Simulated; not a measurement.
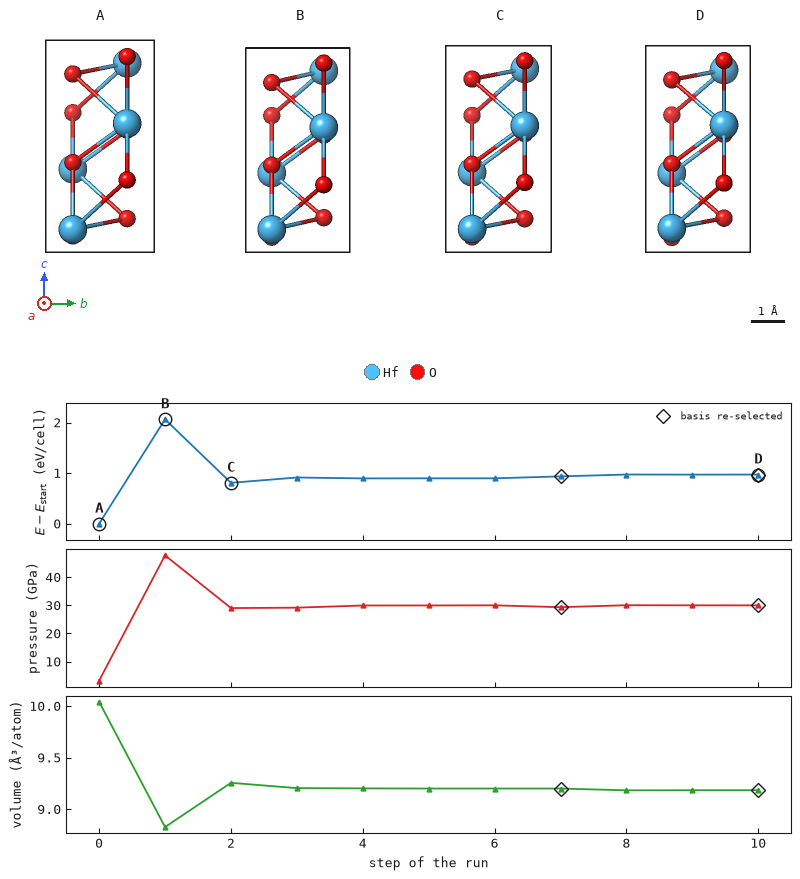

Frames of a relaxation of crystalline HfO$_{2}$ (set up in Pnma), marked on the history of the run. Style: ball-and-stick. Shown: the cell of the calculation, along the a axis.

The run lets cell and atoms move.

These are results of Kohn-Sham DFT of a periodic cell, PBE, built-in PAW, not measurements.

Input file:
```yaml
crystal:
  lattice:
    - [5.556395, 0.0, 0.0]
    - [0.0, 3.333597, 0.0]
    - [0.0, 0.0, 6.504995]
  atoms:
    - { symbol: Hf, position: [0.748682, 0.75, 0.607871] }
    - { symbol: Hf, position: [0.251318, 0.25, 0.392129] }
    - { symbol: Hf, position: [0.248682, 0.75, 0.892129] }
    - { symbol: Hf, position: [0.751318, 0.25, 0.107871] }
    - { symbol: O, position: [0.639499, 0.25, 0.4234] }
    - { symbol: O, position: [0.360501, 0.75, 0.5766] }
    - { symbol: O, position: [0.139499, 0.25, 0.0766] }
    - { symbol: O, position: [0.860501, 0.75, 0.9234] }
    - { symbol: O, position: [0.520794, 0.25, 0.841453] }
    - { symbol: O, position: [0.479206, 0.75, 0.158547] }
    - { symbol: O, position: [0.020794, 0.25, 0.658547] }
    - { symbol: O, position: [0.979206, 0.75, 0.341453] }
hamiltonian:
  xc: pbe
  pseudopotentials: { kind: paw }
kpoints:
  mp_grid: { grid: [4, 6, 3] }
scf:
  occupations: { method: fermi_dirac, width: 0.05 }
output:
  forces: true
  stress: true
  eigenvalues: true
relax:
  f_tol: 0.01
  max_steps: 40
  cell: { stress_tol: 0.05, p_target: 30.0 }
```

Launched with:
```bash
dft run input.yaml --threads 4 --pin off --max-ram 11264MiB --backend cpu --events-out ev --progress --plain --runs-dir out
```

### What happens along the run?

The largest moves relative to the cell, 0.060 Å, are those of Hf atoms. Largest moves by element: Hf 0.060 Å, O 0.053 Å. The drawn cell changes as follows: a 5.556 → 5.423 Å (−2.4 %), b 3.334 → 3.207 Å (−3.8 %), c 6.505 → 6.337 Å (−2.6 %); the volume changes by −8.5 %. Among the contacts that change: Hf–O 2.587 → 2.425 Å, Hf–Hf 3.337 → 3.195 Å, Hf–Hf 3.519 → 3.437 Å, Hf–O 2.142 → 2.075 Å. Bond angles that change, for instance: Hf–O–Hf 94.3° → 91.5°, Hf–O–Hf 80.2° → 82.8°. The space group stays Pnma (No. 62). Over 8 accepted moves (10 points after the start) the energy rises by 0.971 eV per cell of the calculation. With the target pressure of 30 GPa, the enthalpy E + pV changes by −0.954 eV per cell of the calculation. Largest force component: 0.059 eV/Å at the start, 0.00045 eV/Å at the end. Pressure: 3.26 GPa at the start and 29.99 GPa at the end. At 2 points the geometry stayed and the basis and grid were re-selected for the new cell (energy shift of 38.0 meV per cell of the calculation at most each time). The run took 64 s on 4 threads of Arm Neoverse V1, with other jobs on the host, peak memory 0.68 GiB. Energy changes below include the shifts from bases selected anew. From step 0 to 1: O atoms move most (0.08 Å), volume −12.1 %, energy +2.063 eV per cell of the calculation. From step 1 to 2: O atoms move most (0.05 Å), volume +4.9 %, energy −1.255 eV per cell of the calculation. From step 2 to 10: Hf atoms move most (0.03 Å), volume −0.8 %, energy +0.164 eV per cell of the calculation.

```tsv
step	E − E(0), meV/atom	largest force component, eV/Å	pressure, GPa	volume, Å³/atom	note
0	0.00	0.0595	3.26	10.041	
1	171.90	0.7557	47.75	8.827	
2	67.30	0.2427	29.03	9.256	
3	76.08	0.2452	29.17	9.205	
4	74.60	0.0594	29.95	9.202	
5	74.73	0.0307	29.96	9.201	
6	74.74	0.0012	30.00	9.200	
7	77.91	0.0026	29.34	9.200	same geometry, new basis
8	81.00	0.0029	30.04	9.183	
9	80.83	0.0004	30.00	9.184	
10	80.93	0.0005	29.99	9.184	same geometry, new basis
```
